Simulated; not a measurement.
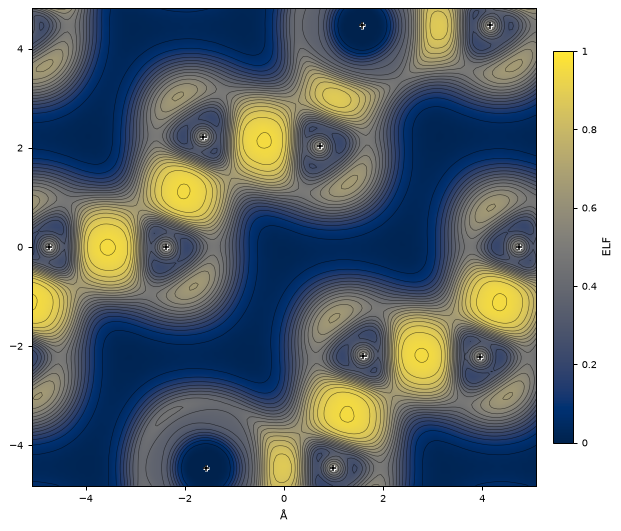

The electron localisation function on a plane through atoms (crosses mark nuclei in the plane).

All numbers below come from an electronic-structure code, DFT PBE, scalar-relativistic, plane waves, PAW.

Candidates:
A. GaN, a = 3.22 Å, b = 3.22 Å, c = 5.24 Å, α = 90.00°, β = 90.00°, γ = 120.00°. Space group P6₃mc; a cell that goes back to a database of computed crystals (as listed there, or changed since), not necessarily the ambient phase.
B. ZrO2, a = 6.82 Å, b = 7.38 Å, c = 7.38 Å, α = 90.58°, β = 116.25°, γ = 116.25°. Space group P2₁/c; a cell that goes back to a database of computed crystals (as listed there, or changed since), not necessarily the ambient phase.
C. Si31Sb (cell with a defect), a = 9.47 Å, b = 9.47 Å, c = 9.47 Å, α = 109.47°, β = 109.47°, γ = 109.47°. Spin-polarised.

**Which candidate gave the map?**

Candidate C: Si31Sb on the (011̄) plane of the calculation cell, which holds Sb and Si. Si–Si (2.35 Å): the ELF peaks at about 0.95 between the atoms. Si–Sb (2.57 Å): the ELF peaks at about 0.90 between the atoms.

Wall-clock times: PBE single point (24 atoms), 1.8 s on 8 threads of Arm Neoverse V2; PBE cell relaxation (4 atoms), 5.3 s on 8 threads of Arm Neoverse V2; PBE relaxation (32 atoms), 28 s on 8 threads of Arm Neoverse V1. Each time covers all that its run computed. The hosts were shared with other jobs. The program was a development build.
